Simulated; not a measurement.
## Ta$_{4}$C: 5 runs along one coordinate

System: Ta$_{4}$C (slab, 5 atoms in the cell).
Method: DFT PBEsol, scalar-relativistic, plane waves, PAW, no spin polarisation.

The 5 runs differ only in the geometry, by a shift of atoms along one path in a fixed cell. The shift s is measured from run 3: C5 moves along the Cartesian direction (0.00, 0.00, 1.00). The structure derives from an entry of the Crystallography Open Database.

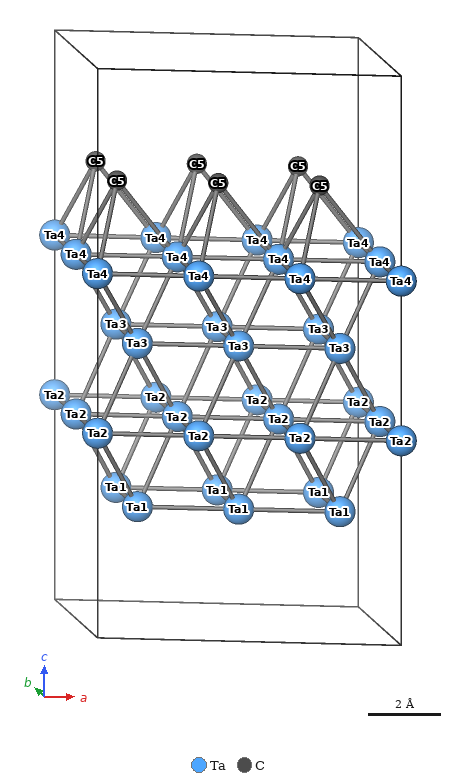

Figure 1. The structure of run 3 (ball-and-stick view of the 3 × 2 repeat of the cell, with the vacuum cut short, seen slightly off an axis; atoms are numbered from 1 in the order of the input).

**Input of run 3**
```yaml
crystal:
  lattice:
    - [2.8410132489, 0.0, 0.0]
    - [-0.9470044163, 2.6785329784, 0.0]
    - [0.0, 0.0, 25.9590328124]
  atoms:
    - { symbol: Ta, position: [0.5, 0.5, 0.3274390098] }
    - { symbol: Ta, position: [0.0, 0.0, 0.416798179] }
    - { symbol: Ta, position: [0.5, 0.5, 0.5058470961] }
    - { symbol: Ta, position: [0.0, 0.0, 0.5912937381] }
    - { symbol: C, position: [0.3333333333, 0.6666666667, 0.6798629629] }
basis:
  ecutwfc: 420
kpoints:
  mp_grid: { grid: [11, 11, 1] }
hamiltonian:
  xc: pbesol
scf:
  occupations: { method: gaussian, width: 0.1 }
output:
  forces: true
  stress: true
  eigenvalues: true
efield:
  axis: 3
  dipole_correction: true
```

Run 2 differs from it as follows:
```diff
-    - { symbol: C, position: [0.3333333333, 0.6666666667, 0.6798629629] }
+    - { symbol: C, position: [0.3333333333, 0.6666666667, 0.6606018446] }
```

**Results, with one run withheld**

| run | shift s of C5 (Å) | free energy per atom, from the lowest run given (meV) | force along the path (eV/Å) |
| --- | --- | --- | --- |
| 1 | −0.9000 | 0.00 | −2.349 |
| 2 | −0.5000 | ? | ? |
| 3 | 0.0000 | 506.38 | −2.596 |
| 4 | 0.8000 | 834.20 | −1.442 |
| 5 | 1.8000 | 1002.91 | −0.363 |

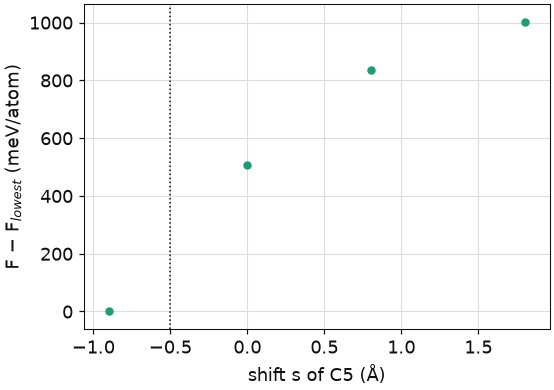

Figure 2. Free energy per atom of the runs given; the dotted line marks run 2.

Estimate the energy of run 2 from the others.

A quadratic polynomial in the coordinate, fitted to the 4 runs given, misses them by at most 10.16 meV per atom. With x = s − 0.4250, it reads F = 698.2 + 379.3 x − 113.25 x² (meV per atom). At run 2 it gives 250.45 meV per atom, and the run itself gives 227.12. The slope of the fit gives a force −dF/ds of −2.944 eV/Å along the path (summed over the atoms that move), and the printed forces give −2.968 eV/Å. The fit has no minimum inside this range.

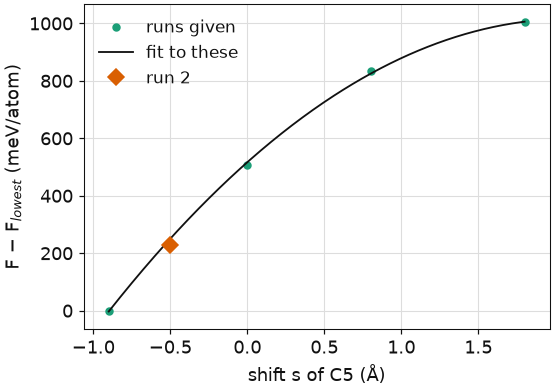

Figure 3. The fit and the withheld run.

**Output, shortened to warnings, some set-up lines, iterations and results (run 2)**
```
Basis set: ecut = 420 eV, 3881 PW (Γ), exchange–correlation on 40×40×360 points (8 copies of the dense FFT grid, shifted against one another)
Symmetry: 2 space group operations
k-points: 36 of 121 (time reversal used)
Initial density: superposition of atomic densities (neutral atoms: chi_scale 0, normalization atom), corrected by the library's trained network
[...]
SCF iter   1: F=—  HF=-39467.290865 eV  |F-HF|=—  |Δ(HF+E_count)|=         —  Δρ=2.18e-2  dr2=1.18e1  ethr=1.77e-3  p=-0.110 e·Å  D=-1.01e-1 V/Å  ΔV_dip=2.61 eV  …
SCF iter   2: F=—  HF=-39467.080545 eV  |F-HF|=—  |Δ(HF+E_count)|=   2.10e-1  Δρ=1.28e-2  dr2=4.48e0  ethr=1.77e-3  p=-0.072 e·Å  D=-6.60e-2 V/Å  ΔV_dip=1.71 eV  …
SCF iter   3: F=—  HF=-39466.988499 eV  |F-HF|=—  |Δ(HF+E_count)|=   9.20e-2  Δρ=1.40e-3  dr2=3.97e-3  ethr=1.77e-3  p=-0.084 e·Å  D=-7.67e-2 V/Å  ΔV_dip=1.99 eV  …
SCF iter   4: F=—  HF=-39466.989904 eV  |F-HF|=—  |Δ(HF+E_count)|=   1.40e-3  Δρ=4.55e-4  dr2=1.40e-3  ethr=7.10e-6  p=-0.084 e·Å  D=-7.73e-2 V/Å  ΔV_dip=2.01 eV  …
SCF iter   5: F=—  HF=-39466.989976 eV  |F-HF|=—  |Δ(HF+E_count)|=   7.15e-5  Δρ=1.34e-4  dr2=6.50e-5  ethr=2.50e-6  p=-0.085 e·Å  D=-7.77e-2 V/Å  ΔV_dip=2.02 eV  …
SCF iter   6: F=—  HF=-39466.990057 eV  |F-HF|=—  |Δ(HF+E_count)|=   8.07e-5  Δρ=4.05e-5  dr2=8.45e-6  ethr=1.16e-7  p=-0.085 e·Å  D=-7.78e-2 V/Å  ΔV_dip=2.02 eV  …
SCF iter   7: F=—  HF=-39466.990059 eV  |F-HF|=—  |Δ(HF+E_count)|=   2.62e-6  Δρ=1.45e-5  dr2=8.82e-7  ethr=1.51e-8  p=-0.085 e·Å  D=-7.79e-2 V/Å  ΔV_dip=2.02 eV  …
SCF iter   8: F=—  HF=-39466.990059 eV  |F-HF|=—  |Δ(HF+E_count)|=   1.75e-7  Δρ=5.90e-6  dr2=2.95e-7  ethr=1.79e-10  p=-0.085 e·Å  D=-7.80e-2 V/Å  ΔV_dip=2.02 eV  …
SCF iter   9: F=-39466.990059 eV  HF=-39466.990059 eV  |F-HF|=7.49e-9  |Δ(HF+E_count)|=   2.26e-8  Δρ=1.80e-6  dr2=1.90e-8  ethr=1.79e-10  p=-0.085 e·Å  D=-7.80e-2 V/Å  …
SCF 1 converged in 9 iterations: F = -39466.990059 eV  dr2 = 1.90e-8
SCF converged after 9 iterations
Free energy (F): -39466.990059 eV
Harris-Foulkes:  -39466.990059 eV  (|F-HF|=7.49e-9)
Internal energy: -39466.963589 eV  (E = F + TS)
E sigma→0 (E₀):  -39466.976824 eV
Entropy (-TS):   -0.026471 eV (-5.294 meV/atom)
Fermi energy:    3.582207 eV
Dipole field:    D = -0.077890 V/Å  (p = -0.085031 e·Å, saw-weighted, corrected)
Work function:   Φ+ = 6.9652 eV   Φ− = 4.9433 eV
Levels:          The Fermi level and band energies are counted from a zero that moves with the ramp; work functions are not
--- Per-component energies (eV) ---
  E_band       = -1207.528234
  E_kinetic    = 1536.289307
  E_local      = -64589.907637  (includes V_loc(G=0)·N_el)
  E_nonlocal   = 98.812794
  E_hartree    = 31540.405520
  E_xc         = -909.417238
  E_vxc        = -866.332264  (∫ρ·V_xc dr)
  E_paw        = -33183.666018  (= ΣΔE_a)
  E_vpaw       = -465.021662  (= ΣTr[D̂ρ^β])
  E_aug_tail   = 0.000580  (compensation charges beyond the density's cutoff)
  E_efield     = 0.003312  (sawtooth field / dipole correction)
  E_vefield    = -2.186834  (∫n·V_field dr)
  E_ewald      = 26039.640105
  E_core_change = 0.875686  (= ΣΔE_core)
  E_smearing   = -0.026471  (= −TS)
  E_closure    = 0.000000  (closes the sum)
  Σ components = -39466.990059   (vs F -39466.990059, Δ=0.00e0)
--- Forces (eV/Å), atoms counted from 1 ---
  atom   1  Ta     0.00753337    -0.00532690     0.51851123
  atom   2  Ta     0.02832155    -0.02002636    -0.52159316
  atom   3  Ta     0.05762408    -0.04074638    -0.75761623
  atom   4  Ta     0.02192911    -0.01550622     3.72836886
  atom   5  C     -0.11540828     0.08160597    -2.96769883
  max |Σ_I F_I| component: 2.81e-5 eV/Å
--- Stress (GPa, compression-positive) ---
       -3.467307       0.287259      -0.417990
        0.287259      -3.264184       0.295564
       -0.417990       0.295564      -3.931891
  P = ⅓ Tr σ = -3.5545 GPa (-35.545 kbar)
```

Notes: Spin–orbit coupling is left out, which matters for Ta.

Time and hardware: 5 timed runs behind this (PBEsol single point; inputs of 5 atoms) took 23 to 26 s of wall time each (median 24 s), on one thread (processor not recorded). The program was a development build.
